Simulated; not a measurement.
# AlGaAs$_{2}$: geometry relaxation (part 1 of 3)

AlGaAs$_{2}$ (slab, 8 atoms in the cell), computed with DFT PBEsol, scalar-relativistic, plane waves, PAW, no spin polarisation.

The structure derives from a Materials Project entry. It belongs to a series of runs on one base structure; here: (0 0 1) slab, atoms relaxed. Figures and captions count atoms from 1; the log counts them from 0 in places.

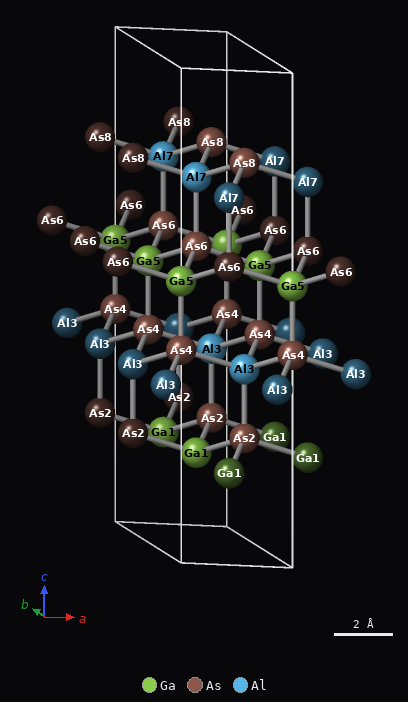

The input geometry (ball-and-stick view of the 1 × 2 repeat of the cell, with the vacuum cut short, seen slightly off an axis; neighbours outside the cell are drawn fainter; atoms are numbered from 1 in the order of the input). An atom can appear more than once, as a periodic image.

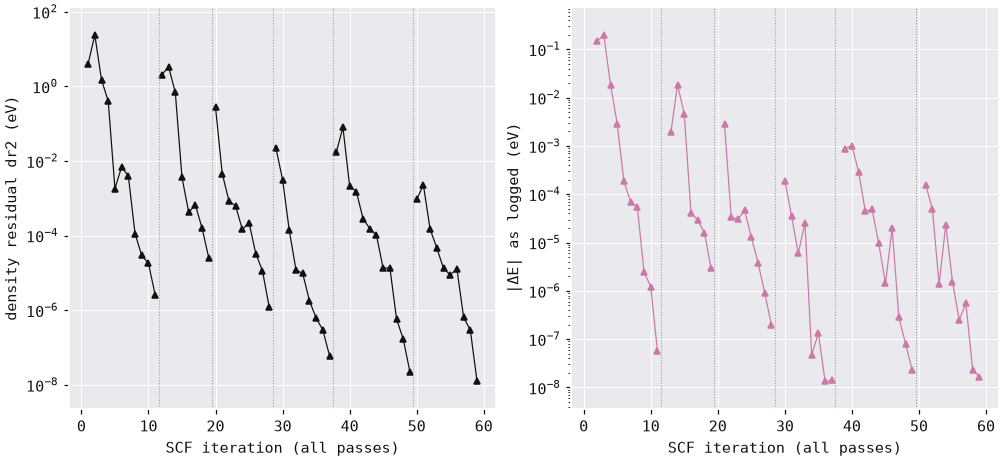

Convergence of the self-consistent field: density residual dr2 and size of the energy change against the SCF iteration. The dotted lines part the SCF passes of the relaxation: geometry steps, rejected trials and re-solves on a re-selected basis. The 6 passes take 8 to 12 iterations each, 59 in all.

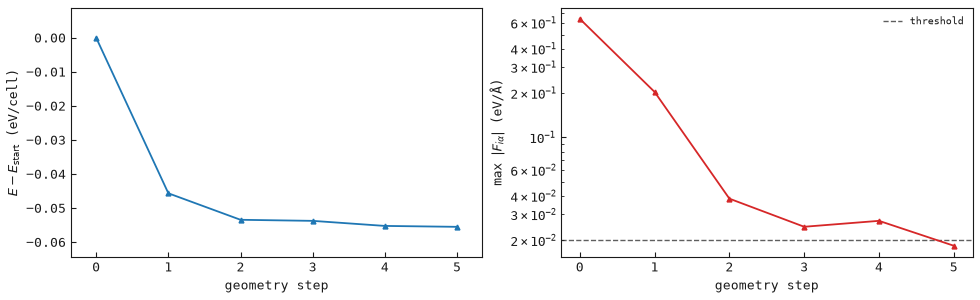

Progress of the relaxation, step by step (the first geometry is step 0 here and step 1 in the log).

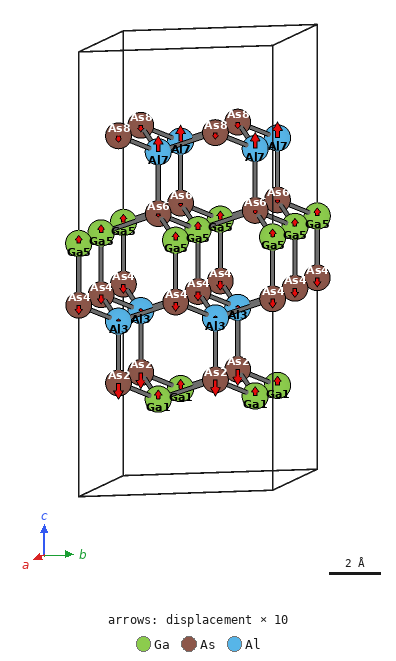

The starting structure with the displacements as red arrows, magnified 10 times (ball-and-stick view of the 2 × 2 repeat of the cell, with the vacuum cut short, seen slightly off an axis). The largest move is that of As2, 0.068 Å. By element the largest moves are As 0.068 Å, Al 0.067 Å, Ga 0.039 Å. The lattice vectors keep their values. Distances before and after: As2–Al3 2.459 → 2.537 Å, As4–Ga5 2.453 → 2.527 Å, Ga1–As2 2.456 → 2.422 Å, Al7–As8 2.453 → 2.423 Å. Among the angles that change: Ga1–As2–Al3 109.5° → 107.1°, As2–Ga1–As2 109.4° → 111.7°, Ga1–As2–Ga1 109.4° → 111.7°. Over 5 geometry steps the energy falls by 55.5 meV per cell of the calculation. The largest force component goes from 0.64 to 0.018 eV/Å. (Atoms are counted from 1 in the order of the input.)

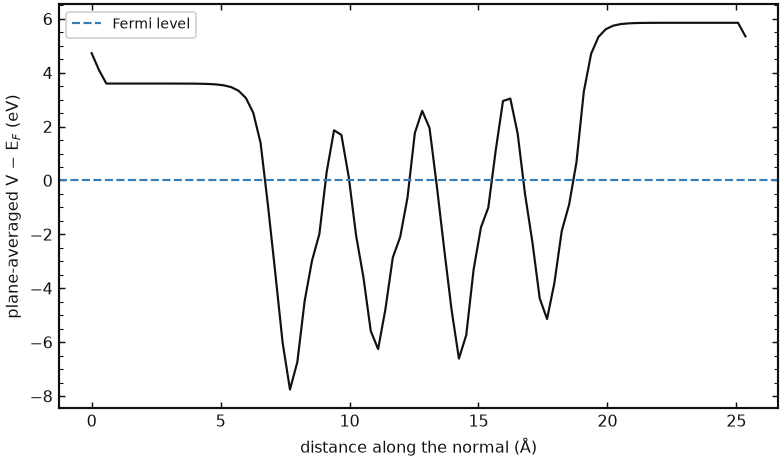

Plane average of the electrostatic potential energy of an electron across the cell, from the Fermi level. The vacuum level lies 5.85 eV above the Fermi level on the upper side and 3.60 eV on the lower.

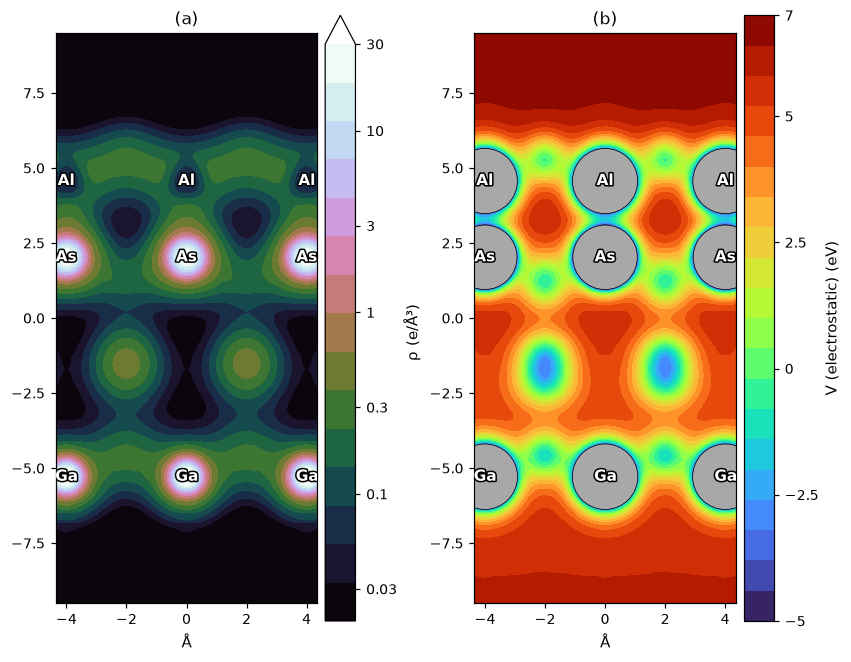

(a) valence charge density (pseudo); (b) electrostatic potential (local pseudopotential plus Hartree) felt by an electron on the (100) plane of the calculation cell, a cut from vacuum to vacuum. Grey discs, where drawn, cover atomic cores. Al–As (2.54 Å): the density is about 0.4 e/Å³ at the midpoint. The density dies away to nearly zero in the vacuum. In a PAW calculation such maps are meaningful between the atoms, not at the nuclei.

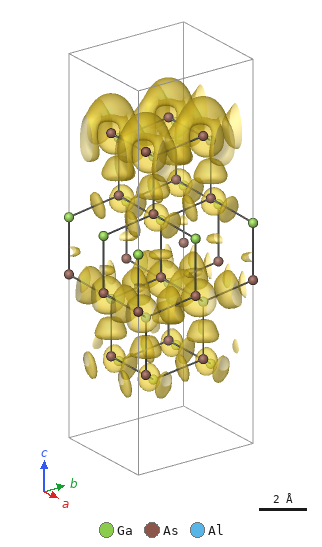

Isosurface of the ELF at 0.7 (yellow), seen slightly off an axis. Core shells and regions of very low density are left out. Sticks mark near contacts. Values along some short contacts: Ga–As (2.42 Å): the ELF peaks at about 0.75 between the atoms, which marks localised, shared-pair bonding.

The input that produced these results follows, with the program's output.

## Input
```yaml
crystal:
  lattice:
    - [4.0085388367, 0.0, 0.0]
    - [-2.0042694184, 3.4714964647, 0.0]
    - [0.0, 0.0, 25.6352802968]
  atoms:
    - { symbol: Ga, position: [0.3333333333, 0.6666666667, 0.2925655547] }
    - { symbol: As, position: [0.6666666667, 0.3333333333, 0.3245781613] }
    - { symbol: Al, position: [0.6666666667, 0.3333333333, 0.4204856524] }
    - { symbol: As, position: [0.0, 0.0, 0.4521492025] }
    - { symbol: Ga, position: [0.0, 0.0, 0.5478507975] }
    - { symbol: As, position: [0.3333333333, 0.6666666667, 0.5798634041] }
    - { symbol: Al, position: [0.3333333333, 0.6666666667, 0.6757708952] }
    - { symbol: As, position: [0.6666666667, 0.3333333333, 0.7074344453] }
basis:
  ecutwfc: 420
kpoints:
  mp_grid: { grid: [9, 9, 1] }
hamiltonian:
  xc: pbesol
scf:
  occupations: { method: gaussian, width: 0.05 }
output:
  forces: true
  eigenvalues: true
  write_density: true
  write_potential: true
  elf: true
  volumetric_format: npy
relax:
  adjacent_minimum: "off"
  f_tol: 0.02
  max_steps: 60
efield:
  axis: 3
  dipole_correction: true
  ramp_width: 0.04
```

Launched with:
```bash
dft run input.yaml --threads 1 --pin off --max-ram 2560MiB --backend cpu --events-out ev --progress --plain --runs-dir out
```

## Output
```
Engine: dft, aarch64-unknown-linux-gnu
Pseudopotentials: kind: paw
Pseudopotential: Ga, paw, valence charge 13, recommended cutoff 420 eV (normal), Ga.paw
Pseudopotential: As, paw, valence charge 15, recommended cutoff 420 eV (normal), As.paw
Pseudopotential: Al, paw, valence charge 3, recommended cutoff 420 eV (normal), Al.paw
Functional definition: PBEsol
  exchange = pbesol_x
  correlation = pbesol_c
Crystal: 8 atoms, lattice volume = 356.731 Å³
Basis set: ecut = 420 eV, 7057 PW (Γ), exchange–correlation on 54×54×360 points (8 copies of the dense FFT grid, shifted against one another)
Bands: 56, of which v1, the nominal top of the filled ones, is band 46 counted from 1 (45 counted from 0)
Symmetry: 6 space group operations
Space group: P3m1 (ITA 156), of the structure as read, at distance tolerance 7.1e-5 Å
k-points: 12 of 81 (time reversal used)
Non-local potential: Ga, projectors of the file, l = 0: 2, l = 1: 2, l = 2: 3, l = 3: 1
Non-local potential: As, projectors of the file, l = 0: 2, l = 1: 2, l = 2: 3, l = 3: 1
Non-local potential: Al, projectors of the file, l = 0: 2, l = 1: 2, l = 2: 1
PAW form: soft (Blöchl's): semilocal exchange-correlation on the pseudo side does not see the compensation charge
PAW frozen core: Ga, regenerated for the run's functional, and the local potential with it (the file was generated under x = pbe(κ = 0.804, μ = 0.2195149727645171), c = pbe(β = 0.06672455060314922))
PAW frozen core: As, regenerated for the run's functional, and the local potential with it (the file was generated under x = pbe(κ = 0.804, μ = 0.2195149727645171), c = pbe(β = 0.06672455060314922))
PAW frozen core: Al, regenerated for the run's functional, and the local potential with it (the file was generated under x = pbe(κ = 0.804, μ = 0.2195149727645171), c = pbe(β = 0.06672455060314922))
PAW one-centre angular grid: Ga, 590 points (default); XC on 64 Gauss nodes
PAW one-centre angular grid: As, 590 points (default); XC on 64 Gauss nodes
PAW one-centre angular grid: Al, 110 points (default); XC on 64 Gauss nodes
Initial density: superposition of atomic densities (neutral atoms: chi_scale 0, normalization atom), corrected by the library's trained network
Initial wavefunctions: pseudopotential atomic-orbital guess
Functional: x = pbesol(κ = 0.804, μ = 0.12345679012345678), c = pbesol(β = 0.046)
SCF iter   1: F=—  HF=-27788.326157 eV  |F-HF|=—  |Δ(HF+E_count)|=         —  Δρ=5.47e-3  dr2=4.03e0  ethr=1.77e-3  p=-0.161 e·Å  D=-8.16e-2 V/Å  ΔV_dip=2.09 eV  dr2_dipole=3.03e0  V_vac-E_F(+/−)=5.78/3.69 eV  ⟨swp⟩=7.2  Hψ=2662  notcnv=0  defer=13
efield: sawtooth ramp at fractional position 0.9800 (placed from the atoms, in the widest stretch of the axis that holds none; the zero of the levels goes with the place), width 0.0400; the density the first Hamiltonian is built on has a dipole p = -0.161 e·Å; the dipole correction subtracts the counter field D = -8.16e-2 V/Å, which shifts the + side's vacuum level by +2.09 eV against the − side's; the planar-averaged density in the ramp window peaks in size at 4.8e-5 e/Å³
preconditioner: auto → LDOS  [insulator: Δε(μ)=0.090 eV  Ē_g=12.149 eV  σ=0.050 eV  W_gap=0.75  n_scr=70 (ndim 8)  ℏωp=14.2 eV  f_vac=0.462  D(μ)=2.89/eV (n_scr^D=8)  ε∞_Penn≈2.4  β→1.0]
SCF iter   2: F=—  HF=-27788.472378 eV  |F-HF|=—  |Δ(HF+E_count)|=   1.46e-1  Δρ=1.38e-2  dr2=2.38e1  ethr=1.77e-3  p=-0.213 e·Å  D=-1.08e-1 V/Å  ΔV_dip=2.77 eV  dr2_dipole=2.03e1  V_vac-E_F(+/−)=6.12/3.35 eV  ⟨swp⟩=2.4  Hψ=851  notcnv=0  defer=57  recentre
SCF iter   3: F=—  HF=-27788.274406 eV  |F-HF|=—  |Δ(HF+E_count)|=   1.98e-1  Δρ=3.43e-3  dr2=1.49e0  ethr=1.77e-3  p=-0.165 e·Å  D=-8.39e-2 V/Å  ΔV_dip=2.15 eV  dr2_dipole=1.15e0  V_vac-E_F(+/−)=5.85/3.69 eV  ⟨swp⟩=2.0  Hψ=670  notcnv=0  defer=57
SCF iter   4: F=—  HF=-27788.255966 eV  |F-HF|=—  |Δ(HF+E_count)|=   1.84e-2  Δρ=1.99e-3  dr2=4.01e-1  ethr=1.62e-3  p=-0.176 e·Å  D=-8.93e-2 V/Å  ΔV_dip=2.29 eV  dr2_dipole=3.51e-1  V_vac-E_F(+/−)=5.97/3.68 eV  ⟨swp⟩=1.1  Hψ=781  notcnv=0  defer=53
SCF iter   5: F=—  HF=-27788.253086 eV  |F-HF|=—  |Δ(HF+E_count)|=   2.88e-3  Δρ=4.77e-4  dr2=1.81e-3  ethr=4.36e-4  p=-0.173 e·Å  D=-8.77e-2 V/Å  ΔV_dip=2.25 eV  dr2_dipole=7.96e-5  V_vac-E_F(+/−)=5.96/3.71 eV  ⟨swp⟩=1.0  Hψ=616  notcnv=0  defer=56
SCF iter   6: F=—  HF=-27788.252903 eV  |F-HF|=—  |Δ(HF+E_count)|=   1.84e-4  Δρ=4.42e-4  dr2=7.03e-3  ethr=1.97e-6  p=-0.173 e·Å  D=-8.77e-2 V/Å  ΔV_dip=2.25 eV  dr2_dipole=6.11e-3  V_vac-E_F(+/−)=5.96/3.71 eV  ⟨swp⟩=2.0  Hψ=928  notcnv=0  defer=56
SCF iter   7: F=—  HF=-27788.252834 eV  |F-HF|=—  |Δ(HF+E_count)|=   6.90e-5  Δρ=2.85e-4  dr2=3.94e-3  ethr=1.97e-6  p=-0.173 e·Å  D=-8.76e-2 V/Å  ΔV_dip=2.25 eV  dr2_dipole=3.48e-3  V_vac-E_F(+/−)=5.96/3.72 eV  ⟨swp⟩=1.0  Hψ=616  notcnv=0  defer=56
SCF iter   8: F=—  HF=-27788.252779 eV  |F-HF|=—  |Δ(HF+E_count)|=   5.49e-5  Δρ=7.29e-5  dr2=1.12e-4  ethr=1.97e-6  p=-0.172 e·Å  D=-8.74e-2 V/Å  ΔV_dip=2.24 eV  dr2_dipole=5.40e-5  V_vac-E_F(+/−)=5.96/3.72 eV  ⟨swp⟩=1.0  Hψ=616  notcnv=0  defer=56
SCF iter   9: F=—  HF=-27788.252776 eV  |F-HF|=—  |Δ(HF+E_count)|=   2.42e-6  Δρ=3.91e-5  dr2=2.93e-5  ethr=1.22e-7  p=-0.172 e·Å  D=-8.74e-2 V/Å  ΔV_dip=2.24 eV  dr2_dipole=1.78e-5  V_vac-E_F(+/−)=5.96/3.72 eV  ⟨swp⟩=2.0  Hψ=708  notcnv=0  defer=56
SCF iter  10: F=—  HF=-27788.252775 eV  |F-HF|=—  |Δ(HF+E_count)|=   1.23e-6  Δρ=1.62e-5  dr2=1.80e-5  ethr=1.09e-8  p=-0.172 e·Å  D=-8.74e-2 V/Å  ΔV_dip=2.24 eV  dr2_dipole=1.55e-5  V_vac-E_F(+/−)=5.97/3.72 eV  ⟨swp⟩=21.1  Hψ=6795  notcnv=0
SCF iter  11: F=-27788.252772 eV  HF=-27788.252775 eV  |F-HF|=2.95e-6  |Δ(HF+E_count)|=   5.65e-8  Δρ=7.02e-6  dr2=2.58e-6  ethr=1.09e-8  p=-0.172 e·Å  D=-8.74e-2 V/Å  ΔV_dip=2.24 eV  dr2_dipole=5.07e-7  V_vac-E_F(+/−)=5.96/3.72 eV  ⟨swp⟩=10.8  Hψ=4987  notcnv=0
SCF 1 converged in 11 iterations: F = -27788.252772 eV  dr2 = 2.58e-6
  greatest PAW one-centre occupation: 0.999 electrons in one spin orbital (limit 2), on the As atom at site 7 (counted from 0), in its partial waves of l = 2
relax step   1: F+E_penalty+E_count = -27788.25277211 eV  Δ(F+E_penalty+E_count) = +0.000e0 eV  max|allowed force component| = 6.394e-1 eV/Å  Δτ_max = 0.0000 Å  (11 SCF iters, dr2 threshold 1.00e-5 eV, accepted)
Initial density: handed on by an earlier stage of this run
Initial wavefunctions: those handed on with the density
iter 1 solved again at ethr=2.32e-3 eV; its pass at ethr=3.10e-3 eV (dr2=2.13e0 eV) is discarded
```

Run time: the PBEsol relaxation behind this (8 atoms in its input) took 2.5 min (wall time) on one thread of Arm Neoverse V2, with a peak memory of 0.6 GiB. The host was shared with other jobs. The program was a development build.
